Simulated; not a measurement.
Input file:

```
crystal:
  lattice:
    - [0.0, 3.3388488159, 3.3388488159]
    - [3.3388488159, 0.0, 3.3388488159]
    - [3.3388488159, 3.3388488159, 0.0]
  atoms:
    - { symbol: Sn, position: [0.5, 0.5, 0.5] }
    - { symbol: Sn, position: [0.75, 0.75, 0.75] }
kpoints:
  mp_grid: { grid: [9, 9, 9] }
scf:
  occupations: { method: fermi_dirac, width: 0.08 }
hamiltonian:
  xc: r2scan
  pseudopotentials: { kind: paw }
output:
  forces: true
  stress: true
  eigenvalues: true
  efg: { contact_densities: true }
  write_density: true
  write_potential: true
  elf: true
  volumetric_format: npy
```

Launched as:

```sh
dft run input.yaml --threads 1 --pin off --max-ram 2048MiB --backend cpu --events-out ev --progress --plain --runs-dir out
```

Below, planes, directions and counts refer to the conventional cell (a = 6.68 Å, b = 6.68 Å, c = 6.68 Å, α = 90.00°, β = 90.00°, γ = 90.00°).

Space group Fd-3m; a structure from a database of computed crystals, not necessarily the ambient phase.

Method: DFT, r2SCAN, PAW with the program's default frozen-core files, scalar-relativistic.

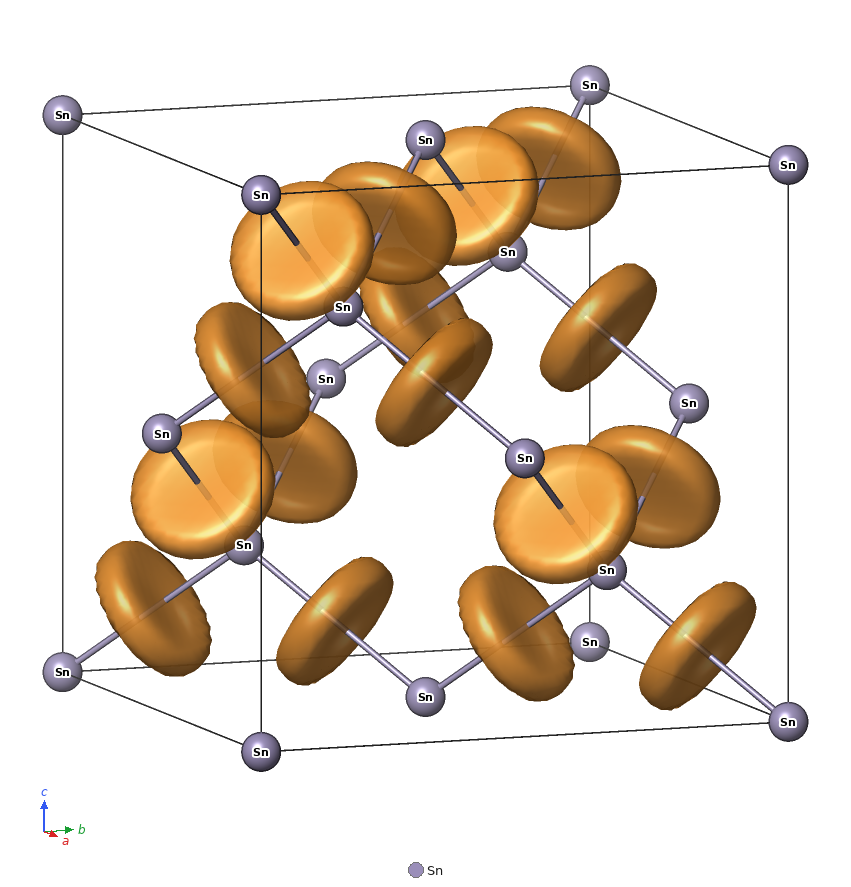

Sn. Isosurface of the ELF at 0.55 (orange), seen slightly off an axis. Only the valence region is drawn (cores and ρ < 0.01 e/Å³ removed). Sticks mark near contacts.

Core electrons are frozen (PAW), and the valence fields are smoothed inside the atomic spheres.

Identify the bonds, lone pairs and shells in this picture.

At this value the surface marks out 16 regions between bonded Sn–Sn atoms, counted in one cell of 8 atoms. Regions shared between cells count once. Profiles from the grid: Sn–Sn (2.89 Å): the ELF peaks at about 0.70 between the atoms.

The run behind this (2 atoms in its input) needed 10 s (wall time) on one thread of Arm Neoverse V1. The host was shared with other jobs. The program was a development build.
